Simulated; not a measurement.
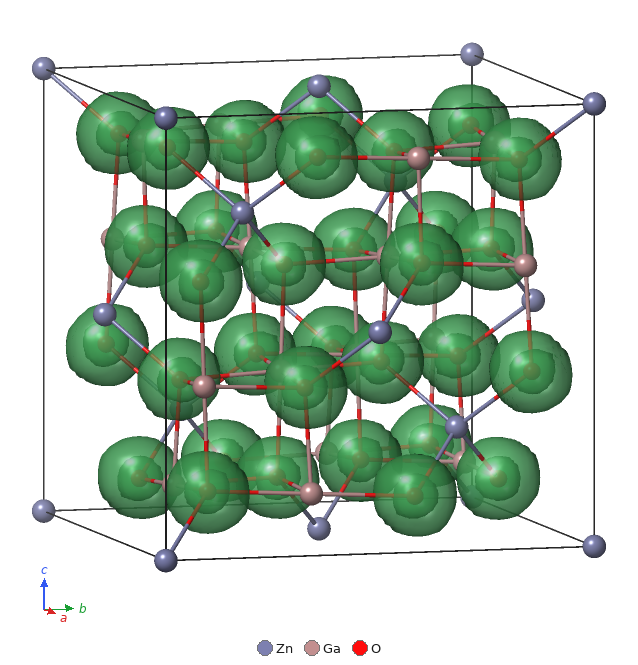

ZnGa$_{2}$O$_{4}$. Isosurface of the electron localisation function at 0.75 (green), seen slightly off an axis. Core shells and regions of very low density are left out. Sticks mark near contacts.

Space group Fd-3m; a cell that goes back to a database of computed crystals (as listed there, or changed since), not necessarily the ambient phase; started from the database structure prototype, which need not be the ambient phase.

Computed with DFT, r2SCAN, plane waves, PAW.

Core electrons are frozen (PAW), and the valence fields are smoothed inside the atomic spheres.

Input file:

```
crystal:
  lattice:
    - [0.0, 4.1640583738, 4.1640583738]
    - [4.1640583738, 0.0, 4.1640583738]
    - [4.1640583738, 4.1640583738, 0.0]
  atoms:
    - { symbol: Zn, position: [0.5, 0.5, 0.5] }
    - { symbol: Zn, position: [0.75, 0.75, 0.75] }
    - { symbol: Ga, position: [0.125, 0.125, 0.625] }
    - { symbol: Ga, position: [0.125, 0.625, 0.125] }
    - { symbol: Ga, position: [0.625, 0.125, 0.125] }
    - { symbol: Ga, position: [0.125, 0.125, 0.125] }
    - { symbol: O, position: [0.886595586, 0.3402132421, 0.886595586] }
    - { symbol: O, position: [0.363404414, 0.363404414, 0.9097867579] }
    - { symbol: O, position: [0.363404414, 0.363404414, 0.363404414] }
    - { symbol: O, position: [0.9097867579, 0.363404414, 0.363404414] }
    - { symbol: O, position: [0.886595586, 0.886595586, 0.886595586] }
    - { symbol: O, position: [0.3402132421, 0.886595586, 0.886595586] }
    - { symbol: O, position: [0.363404414, 0.9097867579, 0.363404414] }
    - { symbol: O, position: [0.886595586, 0.886595586, 0.3402132421] }
kpoints:
  mp_grid: { grid: [6, 6, 6] }
  band_path:
    path:
      - [0.0, 0.0, 0.0]
      - [0.5, 0.0, 0.5]
      - [0.625, 0.25, 0.625]
      - [0.375, 0.375, 0.75]
      - [0.5, 0.5, 0.5]
      - [0.5, 0.25, 0.75]
      - [0.0, 0.270833, -0.270833]
    npoints: 1
hamiltonian:
  xc: r2scan
scf:
  occupations: { method: fixed }
  n_extra_bands: 7
output:
  forces: true
  stress: true
  eigenvalues: true
  write_density: true
  write_potential: true
  elf: true
  volumetric_format: npy
```

Launched as:

```sh
dft run input.yaml --threads 8 --pin off --max-ram 20275MiB --backend cpu --events-out ev --progress --plain --runs-dir out
```

Below, planes, directions and counts refer to the conventional cell (a = 8.33 Å, b = 8.33 Å, c = 8.33 Å, α = 90.00°, β = 90.00°, γ = 90.00°).

**Identify the bonds, lone pairs and shells in this picture.**

The ELF exceeds this value in 32 regions wrapped around O (the valence shell of each), counted in one cell of 56 atoms. Any copies at cell faces, edges or corners count once.

Values along some short contacts:
Zn–O (1.97 Å): the ELF peaks at about 0.85 in the valence shell of O, 0.6 Å from its nucleus, and is about 0.25 at the midpoint: no localised pair shows between them. Ga–O (1.99 Å): the ELF peaks at about 0.85 in the valence shell of O, 0.6 Å from its nucleus, and is about 0.30 at the midpoint.

**Metal or insulator at this level of theory?**

It is gapped, with a Kohn–Sham gap of 3.2 eV at the computed k-points, an upper bound to the gap of this method.

Time and hardware: the r2SCAN single point behind this (14 atoms in its input) took 5.5 s on 8 threads of Arm Neoverse V1, with a peak memory of 1.3 GiB. The host was shared, so the time is rough. The program was a development build.
